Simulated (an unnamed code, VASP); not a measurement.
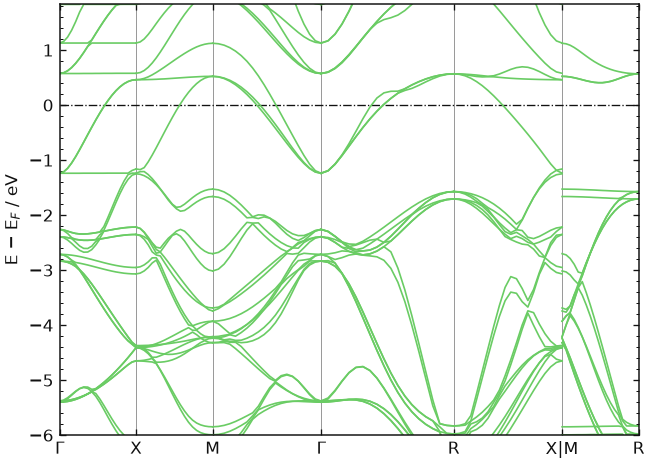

Band structure. Energies are counted from the Fermi level.

Which system does the plot belong to?
A. cubic perovskite-type VPbO₃, space group Pm-3m, 5 atoms in the cell (cubic a = 3.933 Å); rSCAN
B. CdI2-type MgBr₂, space group P-3m1, 3 atoms in the cell (a = 3.810 Å, c = 6.260 Å (hexagonal axes)); PBEsol+SOC
C. cubic perovskite-type NbAgO₃, space group Pm-3m (No. 221), 5 atoms in the cell (cubic a = 4.024 Å); HSE06

A. A metal: 3 spinor bands cross the Fermi level along this path. Bands cross the Fermi level on Γ–X, X–M, M–Γ, Γ–R and R–X, and not on M–R. At R the nearest levels lie 1.57 eV below and 0.57 eV above the Fermi level. A simple cubic lattice: the path Γ–X–M–Γ–R–X|M–R runs through the special points of its Brillouin zone.

Computed with VASP 6.6.1: rSCAN with D4 dispersion, VASP PAW PBE potentials, release 64 (Pb, V, O), non-collinear spin, ferromagnetic start, no spin-orbit coupling, 5×5×5 k mesh, 500 eV cutoff, Fermi-Dirac smearing of 0.1 eV.

The PAW data sets were made with another functional. Semilocal functionals often make such compounds metallic where correlation or magnetic order opens a gap, which also shifts bond lengths. Spin-orbit coupling is left out, which matters for Pb. The magnetic state is the one that this start led to; another may lie lower. The run is magnetic, so time reversal doesn't pair the spinor levels. The k mesh is thin for a metal, so its Fermi level is uncertain. The cell is at −12 GPa in this functional. The cell comes from a database of computed structures, and whether it is the stable form of this composition wasn't checked.

Wall times: PBEsol band structure with spin-orbit coupling in the unnamed code (3 atoms), 66 s on 2 threads of Arm Neoverse V2. The times give a sense of scale, and aren't a controlled comparison. The hosts were shared with other jobs. One program was a development build of the unnamed code.
